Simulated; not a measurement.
Structure data:

```
Al Ru
1.0
     3.14971    0.00000    0.00000
     0.00000    3.14971    0.00000
     0.00000    0.00000    8.47447
Al Ru
4 2
Direct
  0.50000 0.50000 0.15936
  0.00000 0.00000 0.34064
  0.00000 0.00000 0.65936
  0.50000 0.50000 0.84064
  0.00000 0.00000 0.00000
  0.50000 0.50000 0.50000
```

Work out the structure from the coordinates.

The solid is Al2Ru. The atoms follow space group I4/mmm (No. 139); the Bravais lattice is body-centred tetragonal. Atoms per cell: 6 (4 Al, 2 Ru).

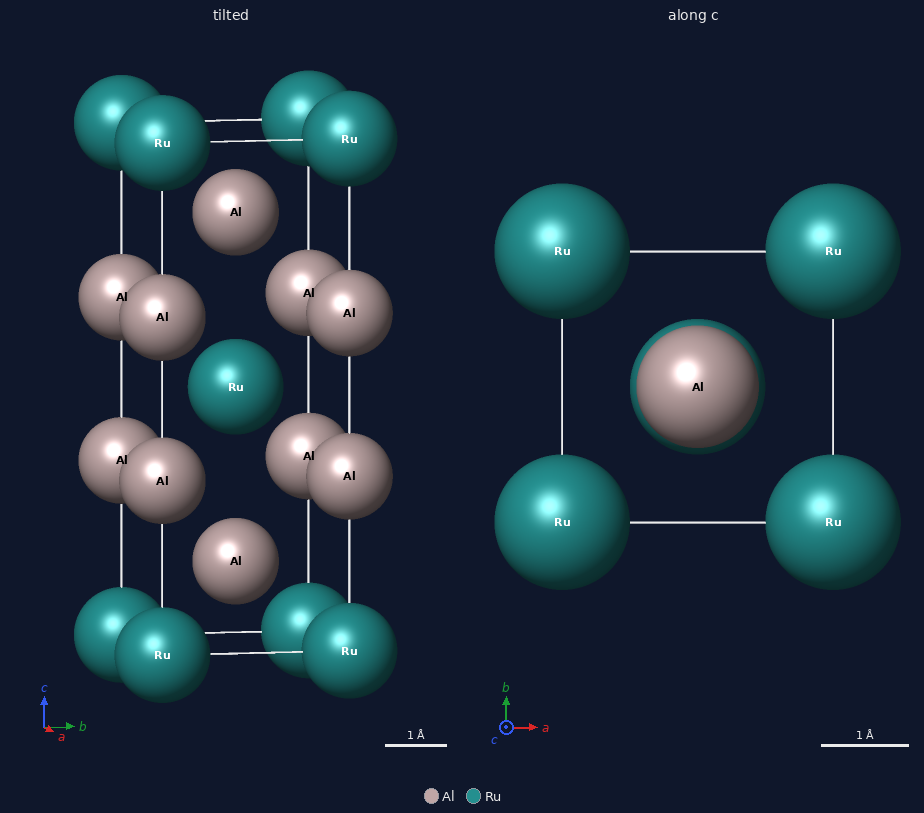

The structure above is drawn in spheres-only style and viewed slightly off an axis and along the c axis. The lines enclose the conventional unit cell; boundary atoms appear with their images.

Its origin is a structure listed in the Materials Project. The geometry was optimised with DFT PBE, scalar-relativistic, plane waves, PAW.

A run of the PBE cell relaxation behind this (3 atoms in its input) took 65 s on one thread of Arm Neoverse V2. The host was shared, and the program was a development build.
